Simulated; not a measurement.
A series of calculations on Sb

Part 1: Relaxation

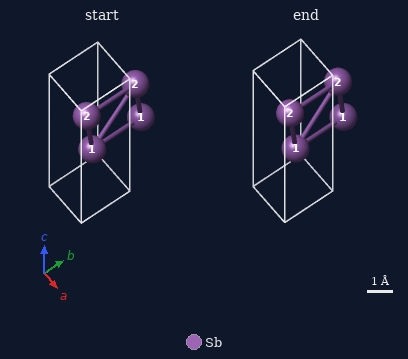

The structure of crystalline Sb (set up in P6_3/mmc) before (left) and after (right) a relaxation, at one scale.

A ball-and-stick model of the cell of the calculation, repeated 1 × 2 × 1 with one cell outlined, seen from a free direction.

Method: DFT PBEsol, scalar-relativistic, plane waves, PAW. Set-up: plane-wave cutoff 420 eV; k-point mesh 15 × 15 × 8; occupations gaussian; smearing width 0.1 eV; no spin polarisation; cell and atoms relaxed; force threshold 0.005 eV/Å; at most 80 steps.

Describe what moved and what it gained.

The atoms keep their places relative to the cell (all moves are under 0.005 Å). Cell: a = b 3.369 → 3.315 Å (−1.6 %), c 5.330 → 5.496 Å (+3.1 %). Volume −0.2 %. Some distances before and after: Sb1–Sb1 3.369 → 3.315 Å, Sb1–Sb2 3.299 → 3.349 Å. The space group stays P6_3/mmc (No. 194). After 4 accepted moves (5 points after the start) the energy has fallen by 13.0 meV per cell of the calculation. All forces vanish by symmetry, so only the cell relaxes. Pressure: −0.04 GPa at the start and 0.00 GPa at the end. At 1 point the geometry stayed and the basis and grid were re-selected for the new cell (energy shift of less than 0.05 meV per cell of the calculation at most each time).

Part 2: Relaxation

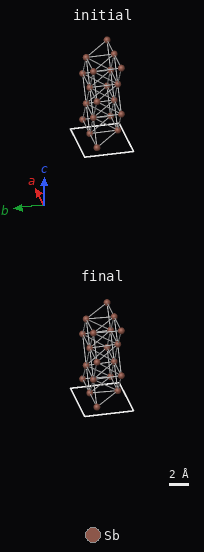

The structure of a slab of composition Sb (cut from the P6_3/mmc phase) before (top) and after (bottom) a relaxation, at one scale.

The picture is a ball-and-stick view of the 2 × 1 repeat of the cell, outlined in the plane, without the vacuum, seen from a free direction.

Case: (1 0 0) slab, atoms relaxed. The slab is the (1 0 0) face of Sb.

The calculation used DFT PBEsol, scalar-relativistic, plane waves, PAW.

The input:
```yaml
crystal:
  lattice:
    - [3.3151761835, 0.0, 0.0]
    - [0.0, 5.4956168484, 0.0]
    - [0.0, 0.0, 24.5700893097]
  atoms:
    - { symbol: Sb, position: [0.0, 0.75, 0.3052491957] }
    - { symbol: Sb, position: [0.5, 0.25, 0.3441993566] }
    - { symbol: Sb, position: [0.5, 0.75, 0.4220996783] }
    - { symbol: Sb, position: [0.0, 0.25, 0.4610498391] }
    - { symbol: Sb, position: [0.0, 0.75, 0.5389501609] }
    - { symbol: Sb, position: [0.5, 0.25, 0.5779003217] }
    - { symbol: Sb, position: [0.5, 0.75, 0.6558006434] }
    - { symbol: Sb, position: [0.0, 0.25, 0.6947508043] }
basis:
  ecutwfc: 420
kpoints:
  mp_grid: { grid: [10, 7, 1] }
hamiltonian:
  xc: pbesol
scf:
  occupations: { method: gaussian, width: 0.1 }
output:
  forces: true
  eigenvalues: true
relax:
  adjacent_minimum: "off"
  f_tol: 0.02
  max_steps: 60
efield:
  axis: 3
  dipole_correction: true
```

Question: Summarise the run.

Answer: The largest moves relative to the structure's centre, 0.20 Å, are those of Sb1 and Sb8. Sb1 goes along the normal (+c). The lattice vectors keep their values. Among the contacts that change: Sb1–Sb3 3.315 → 3.048 Å, Sb3–Sb5 3.315 → 3.464 Å, Sb2–Sb4 3.315 → 3.210 Å, Sb2–Sb3 3.349 → 3.256 Å. The energy falls by 0.236 eV per cell of the calculation in 3 accepted moves (4 points after the start). The largest force component goes from 0.55 to 0.018 eV/Å. 1 step only repeated the SCF at the same geometry. The run took of the order of 6 core-minutes on a shared host.

Part 3: A change

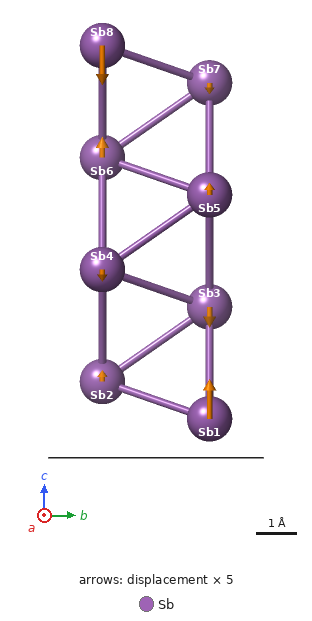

A (1 0 0) slab of Sb as cut from the relaxed bulk. The orange arrows show how the atoms are displaced, magnified 5 times. The picture is a ball-and-stick view of the 2 × 1 repeat of the cell, outlined in the plane, without the vacuum, seen along the a axis.

These are results of DFT PBEsol, scalar-relativistic, plane waves, PAW, not measurements. Set-up: plane-wave cutoff 420 eV; occupations gaussian; smearing width 0.1 eV; no spin polarisation. The k-mesh is chosen for each cell (10×7×12, 10×7×1).

Describe the change and its computed effect.

Answer. The atoms of the slab are relaxed at the bulk's in-plane cell. The surface energy (mean of the two faces) falls from 0.46 to 0.36 J/m². The top spacing, between the Sb and Sb planes, goes from 0.96 to 0.81 Å (−15.2 %), the bottom one (Sb to Sb) from 0.96 to 0.81 Å (−15.2 %). The work function of the top face goes from 4.26 to 4.11 eV. The cell doesn't change. The largest moves relative to the structure's centre, 0.20 Å, are those of Sb1 and Sb8. Sb1 goes along the normal (+c). Some distances before and after: Sb–Sb 3.315 → 3.048 to 3.464 Å, Sb–Sb 3.349 → 3.256 to 3.422 Å.
